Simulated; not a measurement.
Read the following structure.

```xyz
8
Lattice="5.6685 0.0000 0.0000 0.0000 5.6685 0.0000 0.0000 0.0000 5.6685" Properties=species:S:1:pos:R:3 pbc="T T T"
Ga    0.0000    0.0000    0.0000
P     1.4171    1.4171    1.4171
Ga    0.0000    2.8343    2.8343
P     1.4171    4.2514    4.2514
Ga    2.8343    0.0000    2.8343
P     4.2514    1.4171    4.2514
Ga    2.8343    2.8343    0.0000
P     4.2514    4.2514    1.4171
```

Summarise the structure in words.

Formula: GaP. It belongs to space group F-43m (No. 216) and has a face-centred cubic lattice. The prototype is zinc blende (sphalerite type). Cell content 4 Ga, 4 P; Z = 4. The coordination shell of Ga holds four P in a tetrahedral arrangement at 2.45 Å. About every P there are four Ga in a tetrahedral arrangement at 2.45 Å. The bonds build a three-dimensional framework.

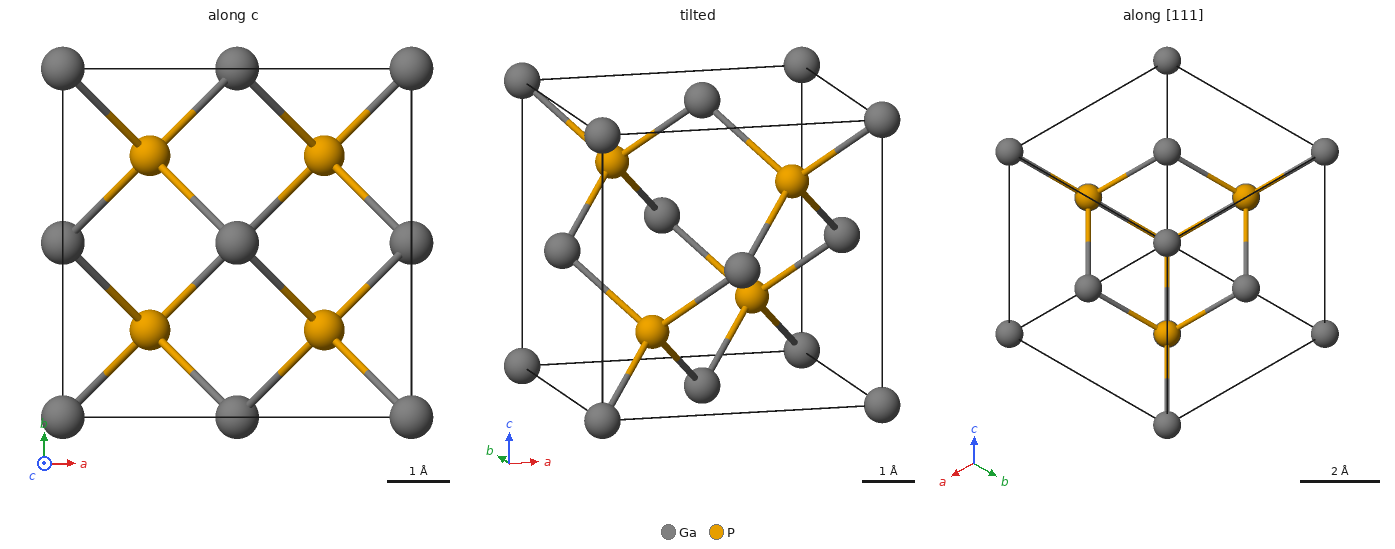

Crystal structure, ball-and-stick style, seen along the c axis, slightly off an axis and along [111]. One conventional unit cell is outlined, and atoms on its boundary appear in each equivalent place. Colours: gallium grey, phosphorus orange.

Origin of the cell: a structure as deposited in the Crystallography Open Database. The cell was then strained or its atoms displaced on purpose. An electronic-structure calculation with the program was run on it.

At this level of theory the cell isn't at rest (stretched, at -8 GPa), so its distances can differ from those at equilibrium, the more so the softer the solid.

The PBEsol single point behind this (2 atoms in its input) needed 1.7 s on one thread (processor not recorded). The program was a development build.
